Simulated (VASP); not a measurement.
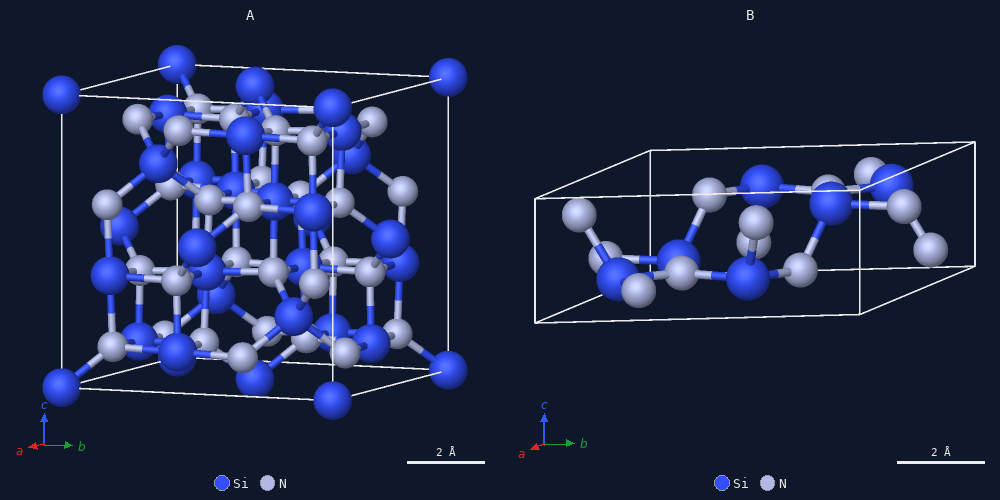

Two structures of Si3N4, each relaxed (cell and atoms) at zero pressure; conventional cells in solid outline, small ones repeated, each panel with its own scale. Alike in all runs: VASP 6.6.1; functional PBE; dispersion D3(BJ); VASP's PAW PBE potentials, release 64 (Si, N); cutoff 600 eV; occupations gaussian, width 0.03 eV; no spin polarisation; no spin-orbit coupling.

Give the type and space group of each panel.

Answer. A: 56 atoms a cell on a face-centred cubic lattice, Fd-3m; B: 14 atoms a cell on a primitive hexagonal lattice, P6₃/m.

Rank them by energy, lowest first.

Answer. B, then A (+80 meV/atom), static energies at zero smearing.

Could pressure favour another of these structures?

Answer. A is denser (8.3 against 10.4 Å³/atom), so pressure favours it. Setting PΔV equal to ΔE at fixed volumes gives a first estimate of 5.9 GPa for the crossing; compression of both forms, other phases and heat would move it.

Collect the results in a table.

Answer.
| panel | space group | E − E(lowest) (meV/atom) | volume (Å³/atom) | gap (eV) |
| --- | --- | --- | --- | --- |
| B | P6₃/m | 0 | 10.4 | 4.34 |
| A | Fd-3m | 80 | 8.3 | 3.42 |

The starts are database entries or structure types tried for this composition, and the most stable form need not be among them. Gaps are the least found among the computed k-points; where the band edges lie elsewhere, the true gap is smaller, at times by an eV.

Caveat: semilocal functionals give gaps below the measured ones.

Cost: of two timed runs behind this (PBE+D3(BJ) cell relaxation; inputs of 14 atoms), the shorter took 2.6 min of wall time and the longer 2.7 min, on 4 MPI ranks of AMD EPYC 7R13 (Zen 3) or Intel Xeon 6975P-C (Granite Rapids). Launch command: `mpirun -np 4 vasp_std > vasp.out`. The hosts were shared, so the times are rough.
